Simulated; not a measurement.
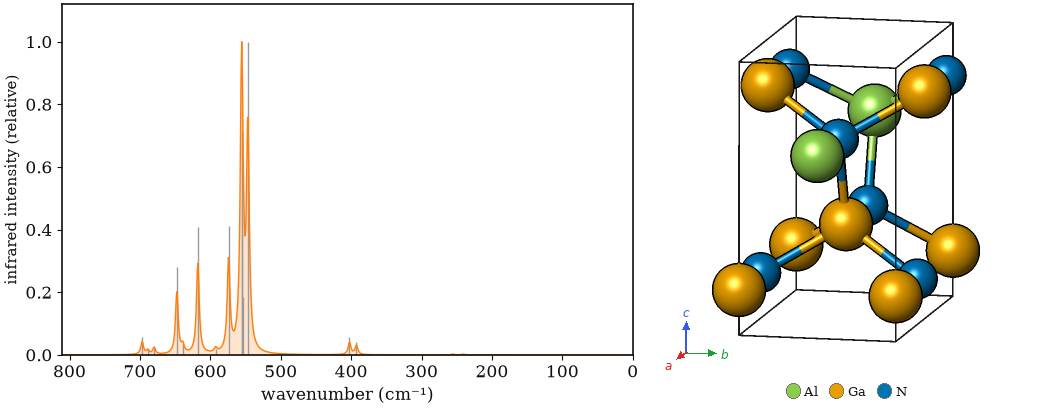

Method: infrared-active and silent optical phonons at the zone centre of an insulator with atoms at rest in the given cell, intensity summed over the level, zero macroscopic field, imaginary frequencies are negative; PAW. Level: PBEsol, no spin polarisation.

- wave cutoff: 420 eV
- k mesh: 6×8×6
- occupations: fixed
- pressure: 0 GPa

Structure:
```cif
data_structure
_symmetry_space_group_name_H-M 'P 1'
_symmetry_Int_Tables_number 1
_cell_length_a 5.1423
_cell_length_b 3.1650
_cell_length_c 5.4782
_cell_angle_alpha 90.000
_cell_angle_beta 90.037
_cell_angle_gamma 90.000
_cell_volume 89.16
loop_
_atom_site_label
_atom_site_type_symbol
_atom_site_fract_x
_atom_site_fract_y
_atom_site_fract_z
_atom_site_occupancy
Al1 Al 0.00064 0.50000 0.66737 1
Ga1 Ga 0.49912 0.50000 0.33492 1
Ga2 Ga 0.49905 0.00000 0.83154 1
Ga3 Ga 0.99981 0.00000 0.16619 1
N1 N 0.11966 0.50000 0.34010 1
N2 N 0.11764 0.00000 0.82639 1
N3 N 0.62045 0.00000 0.16621 1
N4 N 0.63123 0.50000 0.66728 1
```

Infrared spectrum of the zone-centre phonons for AlGa₃N₄, space group Pm (No. 6). Lines are broadened by Lorentzians of 4.6 cm⁻¹ full width; the spectrum is scaled to its strongest line. These are zero-field (TO) frequencies; inactive modes don't show. The conventional cell is drawn beside the plot.

The strongest infrared line is at 546.7 cm⁻¹, followed by 555.7 (71 % of it), 555.5 (50 % of it) and 574.1 (41 % of it).

Keep in mind: response not fully shown to be converged on the k mesh.

The PBEsol phonon run behind this needed 3.9 min on 4 threads of Intel Xeon 6975P-C (Granite Rapids), with a peak memory of 2.6 GiB. Command: `dft run input.yaml --threads 4 --pin off --max-ram 12288MiB --backend cpu --events-out ev --progress --plain --runs-dir out`. The host was shared with other jobs. The program was a development build.
